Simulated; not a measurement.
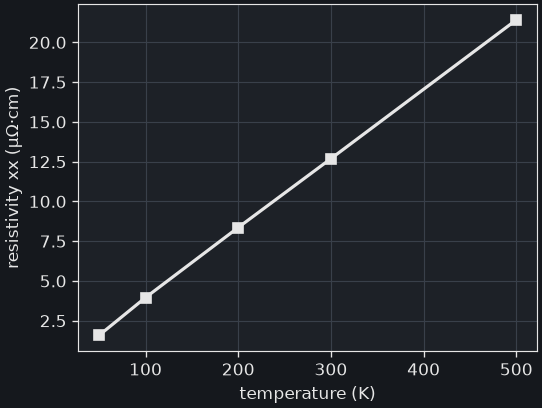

The picture above shows the resistivity xx against temperature.

Calculation: plane-wave density functional theory, PAW datasets, Methfessel-Paxton smearing 0.2 eV: resistivity and Hall coefficient from the Boltzmann equation with scattering by harmonic phonons alone, displaced supercell. Level: PBEsol, no spin polarisation.

Question: For which of these solids was it computed?
A. Cs, Im-3m (No. 229), 108.7 Å³/atom
B. ZrOs, Pm-3m (No. 221), 17.1 Å³/atom
C. YbPb, P4/mmm (No. 123), 27.5 Å³/atom
D. ZnAu, Pm-3m (No. 221), 15.3 Å³/atom

Answer: C, YbPb: resistivity xx from 1.6 μΩ·cm to 21.4 μΩ·cm. The others give: ZrOs, resistivity xx from 0.133 μΩ·cm to 6.906 μΩ·cm; Cs, resistivity xx from 5.2 μΩ·cm to 48.8 μΩ·cm; ZnAu, resistivity xx from 0.8 μΩ·cm to 11.4 μΩ·cm.

For Cs, limits of the calculation: no spin-orbit coupling, which matters for these elements; not converged in the fine mesh; small supercell, couplings not converged in it.

For YbPb, limits of the calculation: 4f levels without a Hubbard U lie too near the Fermi level; no spin-orbit coupling, which matters for these elements; not converged in the fine mesh; small supercell, couplings not converged in it.

For ZnAu, limits of the calculation: no spin-orbit coupling, which matters for these elements; not converged in the fine mesh; small supercell, couplings not converged in it.

For ZrOs, limits of the calculation: no spin-orbit coupling, which matters for these elements; not converged in the fine mesh; small supercell, couplings not converged in it.

Run times: 4 timed runs behind this (PBEsol phonon) took 16 s to 9.9 min of wall time each, on 8 threads of various AMD EPYC, Arm Neoverse and Intel Xeon processors. Launch command: `dft run input.yaml --threads 8 --pin off --max-ram 15360MiB --backend cpu --events-out ev --progress --plain --runs-dir out`. The hosts were shared, and the program was a development build.
